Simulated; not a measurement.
System: Ga$_{8}$Sb$_{8}$PH$_{3}$ (slab).

```
CELL_PARAMETERS angstrom
8.66808 0.00000 0.00000
-4.33404 7.50678 0.00000
0.00000 0.00000 24.50111
ATOMIC_POSITIONS crystal
Sb 0.50000 0.00000 0.32652
Sb 0.50000 0.50000 0.32652
Sb 0.00000 0.00000 0.32652
Sb 0.00000 0.50000 0.32652
Ga 0.16667 0.83333 0.36262
Ga 0.16667 0.33333 0.36262
Ga 0.66667 0.83333 0.36262
Ga 0.66667 0.33333 0.36262
Sb 0.67218 0.85637 0.47570
Sb 0.67230 0.31664 0.47543
Sb 0.16520 0.83291 0.47699
Sb 0.13589 0.31824 0.47698
Ga 0.33359 0.65818 0.49860
Ga 0.33377 0.17612 0.49852
Ga 0.81789 0.65943 0.49691
Ga 0.82564 0.16334 0.53629
P 0.83404 0.65693 0.59915
H 0.67747 0.57196 0.63206
H 0.92450 0.57275 0.62180
H 0.92478 0.82120 0.62808
```

The calculation used an electronic-structure code, DFT PBE+D3(BJ), scalar-relativistic, plane waves, PAW.

Q: What will maps of the valence pseudo-density and electron localisation function show?

A: P–H (1.42 Å): ρ at the midpoint is about 1.1 e/Å³; the ELF climbs to about 1 towards the hydrogen, as it does in any bond to H (a covalent bond by its length).
Ga–Sb (2.62 Å): ρ at the midpoint is about 0.43 e/Å³; the ELF peaks at about 0.70 between the atoms.
Ga–Sb (2.81 Å): ρ at the midpoint is about 0.29 e/Å³; the ELF reaches about 0.60 near the midpoint.

Q: Does the calculation make it a metal, or give it a gap?

A: It has no gap at the Fermi level at this level of theory.

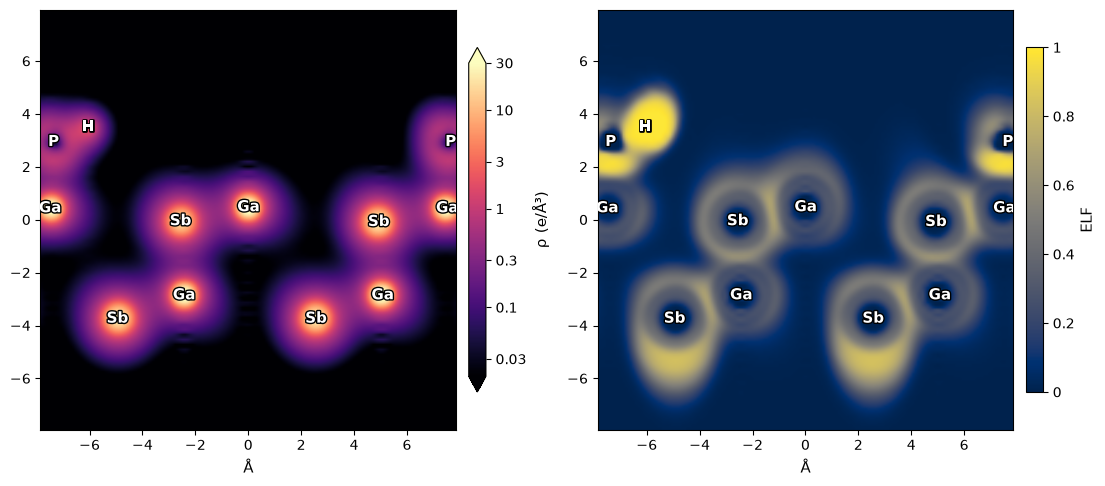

Computed valence pseudo-density and electron localisation function on the (110) plane of the calculation cell, a cut from vacuum to vacuum, in this order. 

In a PAW calculation such maps are meaningful between the atoms, not at the nuclei.

Timing: the PBE+D3(BJ) relaxation behind this (20 atoms in its input) took 18 min on 4 threads of Intel Xeon Platinum 8488C (Sapphire Rapids), with a peak memory of 4.4 GiB. The command was `dft run input.yaml --threads 4 --pin off --max-ram 10240MiB --backend cpu --events-out ev --progress --plain --runs-dir out`. The host was shared, and the program was a development build.
